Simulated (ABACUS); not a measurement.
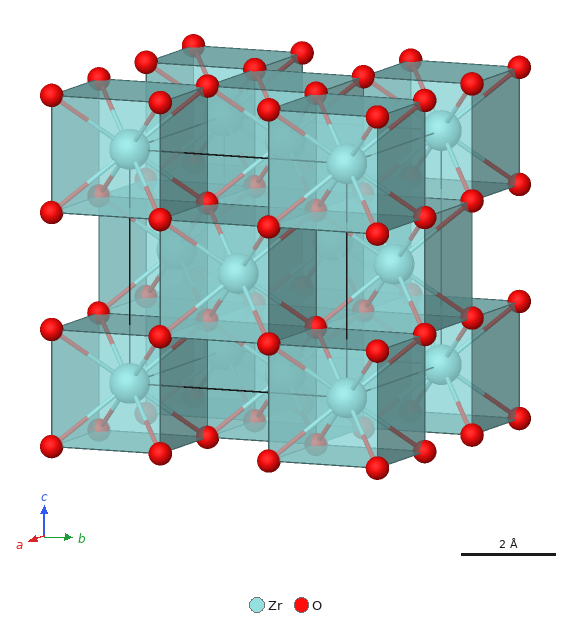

Fig. 1: The starting structure (polyhedral view of the cell 4 times as large as that of the calculation, set on its symmetry axes, seen slightly off an axis; polyhedra are completed across the faces of the cell).

## Run report: ZrO2, geometry relaxation (part 1 of 3)

The run: geometry relaxation of ZrO2 (Fm-3m, 3 atoms in the cell). Method and program: Kohn-Sham DFT of a periodic cell, PBE, SG15 ONCV 1.2 PBE, no spin polarisation (ABACUS 3.10.1).

The structure derives from a Materials Project entry.

**Output**
```
ABACUS v3.10.1

               Atomic-orbital Based Ab-initio Computation at UStc

 ------------------------------------------------------------------------------------

 READING GENERAL INFORMATION
                           global_out_dir = OUT.ZrO2/
                           global_in_card = INPUT
                               pseudo_dir = ./
                              orbital_dir = ./
                                    DSIZE = 4
                                    GSIZE = 1

 READING UNITCELL INFORMATION
                                    ntype = 2
                  lattice constant (Bohr) = 1.88973
              lattice constant (Angstrom) = 1

 READING ATOM TYPE 1
                               atom label = Zr
                      L=0, number of zeta = 3
                      L=1, number of zeta = 2
                      L=2, number of zeta = 2
                      L=3, number of zeta = 1
             number of atom for this type = 1

 READING ATOM TYPE 2
                               atom label = O
                      L=0, number of zeta = 2
                      L=1, number of zeta = 2
                      L=2, number of zeta = 1
             number of atom for this type = 2

                        TOTAL ATOM NUMBER = 3
DIRECT COORDINATES
    atom                   x                   y                   z     mag                  vx                  vy                  vz
taud_Zr1            0.0000000000        0.0000000000        0.0000000000  0.0000        0.0000000000        0.0000000000        0.0000000000
taud_O1            0.7500000000        0.7500000000        0.7500000000  0.0000        0.0000000000        0.0000000000        0.0000000000
taud_O2            0.2500000000        0.2500000000        0.2500000000  0.0000        0.0000000000        0.0000000000        0.0000000000

                          Volume (Bohr^3) = 222.499
                             Volume (A^3) = 32.9708

 Lattice vectors: (Cartesian coordinate: in unit of a_0)
                   +0            +2.54507            +2.54507
             +2.54507                  +0            +2.54507
             +2.54507            +2.54507                  +0
 Reciprocal vectors: (Cartesian coordinate: in unit of 2 pi/a_0)
            -0.196458           +0.196458           +0.196458
            +0.196458           -0.196458           +0.196458
            +0.196458           +0.196458           -0.196458
 The esolver type has been set to : ksdft_lcao

                PAO radial cut off (Bohr) = 10

 Read in pseudopotential file is Zr_ONCV_PBE-1.2.upf
                     pseudopotential type = NC
          exchange-correlation functional = PBE
                 nonlocal core correction = 0
                        valence electrons = 12
                                     lmax = 2
                           number of zeta = 0
                     number of projectors = 6
                           L of projector = 0
                           L of projector = 0
                           L of projector = 1
                           L of projector = 1
                           L of projector = 2
                           L of projector = 2
                PAO radial cut off (Bohr) = 10

 Read in pseudopotential file is O_ONCV_PBE-1.2.upf
                     pseudopotential type = NC
          exchange-correlation functional = PBE
                 nonlocal core correction = 0
                        valence electrons = 6
                                     lmax = 1
                           number of zeta = 0
                     number of projectors = 4
                           L of projector = 0
                           L of projector = 0
                           L of projector = 1
                           L of projector = 1
     initial pseudo atomic orbital number = 0

 SETUP THE ELECTRONS NUMBER
            electron number of element Zr = 12
      total electron number of element Zr = 12
             electron number of element O = 6
       total electron number of element O = 12
            AUTOSET number of electrons:  = 24
                           occupied bands = 12
                                   NLOCAL = 52
                                   NBANDS = 16
                                   NBANDS = 16
                                   NLOCAL = 52

%%%%%%%%%%%%%%%%%%%%%%%%%%%%%%%%%%%%%%%%%%%%%%%%%%%%%%%%%%%%%%%%%%%%%%%%%%%%%%%%%%%%%%%%%%%%%%%%%%%%%%%%%%
 Warning: the number of valence electrons in pseudopotential > 4 for Zr: [Kr] 4d2 5s2
 Pseudopotentials with additional electrons can yield (more) accurate outcomes, but may be less efficient.
 If you're confident that your chosen pseudopotential is appropriate, you can safely ignore this warning.
%%%%%%%%%%%%%%%%%%%%%%%%%%%%%%%%%%%%%%%%%%%%%%%%%%%%%%%%%%%%%%%%%%%%%%%%%%%%%%%%%%%%%%%%%%%%%%%%%%%%%%%%%%

 SETUP THE PLANE WAVE BASIS
 energy cutoff for charge/potential (unit:Ry) = 400
            fft grid for charge/potential = [ 45, 45, 45 ]
                        fft grid division = [ 3, 3, 3 ]
        big fft grid for charge/potential = [ 15, 15, 15 ]
                                     nbxx = 900
                                     nrxx = 24300

 SETUP PLANE WAVES FOR CHARGE/POTENTIAL
                    number of plane waves = 30155
                         number of sticks = 1285

 PARALLEL PW FOR CHARGE/POTENTIAL
     PROC   COLUMNS(POT)             PW
        1            320           7539
        2            321           7539
        3            322           7538
        4            322           7539
 --------------- sum -------------------
        4           1285          30155
                            number of |g| = 307
                                  max |g| = 36.1256
                                  min |g| = 0.115787

----------- Double Check Mixing Parameters Begin ------------
mixing_type: broyden
mixing_beta: 0.7
mixing_gg0: 1
mixing_gg0_min: 0.1
mixing_ndim: 8
----------- Double Check Mixing Parameters End ------------

 LATTICE VECTORS: (CARTESIAN COORDINATE: IN UNIT OF A0)
                   +0            +2.54507            +2.54507
             +2.54507                  +0            +2.54507
             +2.54507            +2.54507                  +0
                       right hand lattice = 1
                                   NORM_A = 3.59928
                                   NORM_B = 3.59928
                                   NORM_C = 3.59928
                           ALPHA (DEGREE) = 60
                           BETA  (DEGREE) = 60
                           GAMMA (DEGREE) = 60

 The lattice vectors have been changed (STRU_SIMPLE.cif)

(for optimal symmetric configuration:)
                             BRAVAIS TYPE = 3
                     BRAVAIS LATTICE NAME = 03. Cubic F (face-centered)
                                    ibrav = 3
                                    IBRAV = 3
                                  BRAVAIS = FACE CENTERED CUBIC
                       LATTICE CONSTANT A = 5.09015
Original cell was already a primitive cell.
                        ROTATION MATRICES = 48
              PURE POINT GROUP OPERATIONS = 48
                   SPACE GROUP OPERATIONS = 48
                              POINT GROUP = O_h
               POINT GROUP IN SPACE GROUP = O_h

 SETUP K-POINTS
                                    nspin = 1
                   Input type of k points = Monkhorst-Pack(Gamma)
                                   nkstot = 512
                       right hand lattice = 1
(for reciprocal lattice: )
                             BRAVAIS TYPE = 2
                     BRAVAIS LATTICE NAME = 02. Cubic I (body-centered)
                                    ibrav = 2
                       right hand lattice = 1
(for k-lattice: )
                             BRAVAIS TYPE = 2
                     BRAVAIS LATTICE NAME = 02. Cubic I (body-centered)
                                    ibrav = 2
                       right hand lattice = 1
                        ROTATION MATRICES = 48
                               nkstot_ibz = 29
K-POINTS REDUCTION ACCORDING TO SYMMETRY
     IBZ    DIRECT_X    DIRECT_Y    DIRECT_Z  WEIGHT  ibz2bz
       1  0.00000000  0.00000000  0.00000000  0.0020       0
       2  0.12500000  0.12500000  0.12500000  0.0156       1
       3  0.25000000  0.25000000  0.25000000  0.0156       2
       4  0.37500000  0.37500000  0.37500000  0.0156       3
       5  0.50000000  0.50000000  0.50000000  0.0078       4
       6  0.12500000  0.12500000  0.00000000  0.0117       9
       7  0.25000000  0.25000000  0.12500000  0.0469      10
       8  0.37500000  0.37500000  0.25000000  0.0469      11
       9  0.50000000  0.50000000  0.37500000  0.0469      12
      10  0.50000000  0.37500000  0.37500000  0.0469      13
      11  0.37500000  0.25000000  0.25000000  0.0469      14
      12  0.12500000  0.12500000  0.25000000  0.0234      15
      13  0.25000000  0.25000000  0.00000000  0.0117      18
      14  0.37500000  0.37500000  0.12500000  0.0469      19
      15  0.50000000  0.50000000  0.25000000  0.0469      20
      16 -0.37500000  0.37500000  0.37500000  0.0469      21
      17  0.50000000  0.25000000  0.25000000  0.0234      22
      18  0.37500000  0.37500000  0.00000000  0.0117      27
      19  0.50000000  0.50000000  0.12500000  0.0469      28
      20 -0.25000000  0.37500000  0.37500000  0.0234      29
      21  0.50000000  0.50000000  0.00000000  0.0059      36
      22  0.37500000  0.25000000  0.12500000  0.0469      83
      23  0.50000000  0.37500000  0.25000000  0.0938      84
      24  0.50000000  0.37500000 -0.37500000  0.0469      85
      25  0.50000000  0.37500000  0.12500000  0.0469      92
      26  0.50000000  0.37500000 -0.25000000  0.0938      93
      27 -0.37500000  0.37500000  0.25000000  0.0469      94
      28 -0.12500000  0.50000000  0.37500000  0.0234     101
      29  0.50000000  0.25000000 -0.25000000  0.0117     166

                               nkstot now = 29
[... K-POINTS DIRECT COORDINATES: 29 rows ...]

           k-point number in this process = 29
       minimum distributed K point number = 29
[... stars of the k points ...]

[... K-POINTS CARTESIAN COORDINATES: 29 rows ...]

[... K-POINTS DIRECT COORDINATES: 29 rows ...]

 SETUP PLANE WAVES FOR WAVE FUNCTIONS
     energy cutoff for wavefunc (unit:Ry) = 100
              fft grid for wave functions = [ 45, 45, 45 ]
                    number of plane waves = 4909
                         number of sticks = 379

 PARALLEL PW FOR WAVE FUNCTIONS
     PROC   COLUMNS(POT)             PW
        1             94           1227
        2             95           1228
        3             95           1227
        4             95           1227
 --------------- sum -------------------
        4            379           4909

 SET NONLOCAL PSEUDOPOTENTIAL PROJECTORS
 SET NONLOCAL PSEUDOPOTENTIAL PROJECTORS
 max number of nonlocal projetors among all species is 6

 -------------------------------------------
 STEP OF RELAXATION : 1
 -------------------------------------------

 SETUP SEARCHING RADIUS FOR PROGRAM TO SEARCH ADJACENT ATOMS
                  longest orb rcut (Bohr) = 8
   longest nonlocal projector rcut (Bohr) = 2.54
                     search radius (Bohr) = 21.1
              searching radius is (Bohr)) = 21.1
         searching radius unit is (Bohr)) = 1.89
                         PeriodicBoundary = 1
                        Radius(unit:lat0) = 11.2
                                   glayer = [ 5, 5, 5 ]
                             glayer_minus = [ 4, 4, 4 ]

Find the coordinate range of the input atom(unit:lat0).
                                  min_tau = [ -20.4, -20.4, -20.4 ]
                                  max_tau = [ 24.2, 24.2, 24.2 ]
                                BoxNumber = [ 9, 9, 9 ]

 SETUP EXTENDED REAL SPACE GRID FOR GRID INTEGRATION
                          real space grid = [ 45, 45, 45 ]
                 big cell numbers in grid = [ 15, 15, 15 ]
             meshcell numbers in big cell = [ 3, 3, 3 ]
                        extended fft grid = [ 22, 22, 22 ]
                dimension of extened grid = [ 60, 60, 60 ]
                            UnitCellTotal = 125
              Atom number in sub-FFT-grid = 3
    Local orbitals number in sub-FFT-grid = 52
                                ParaV.nnr = 53832
                                 init_chg = atomic

 LCAO ALGORITHM --------------- ION=   1  ELEC=   1--------------------------------

 Density error is 0.166603333208
----------------------------------------------------------
     Energy           Rydberg                 eV
----------------------------------------------------------
 E_KohnSham     -158.6839843541      -2159.0063685583
 E_Harris       -156.0065713027      -2122.5782951599
 E_Fermi        1.0974178017         14.9311351895
----------------------------------------------------------

 LCAO ALGORITHM --------------- ION=   1  ELEC=   2--------------------------------

 Density error is 0.164117102726
----------------------------------------------------------
     Energy           Rydberg                 eV
----------------------------------------------------------
 E_KohnSham     -158.9156010803      -2162.1576757867
 E_Harris       -163.1692596740      -2220.0316700084
 E_Fermi        1.0827524761         14.7316031989
----------------------------------------------------------

 LCAO ALGORITHM --------------- ION=   1  ELEC=   3--------------------------------

 Density error is 0.0271542025882
----------------------------------------------------------
     Energy           Rydberg                 eV
----------------------------------------------------------
 E_KohnSham     -159.2045177883      -2166.0885892630
 E_Harris       -159.3154826684      -2167.5983439105
 E_Fermi        1.0700356490         14.5585818893
```

The command was `OMP_NUM_THREADS=1 mpirun -np 4 abacus > log`.
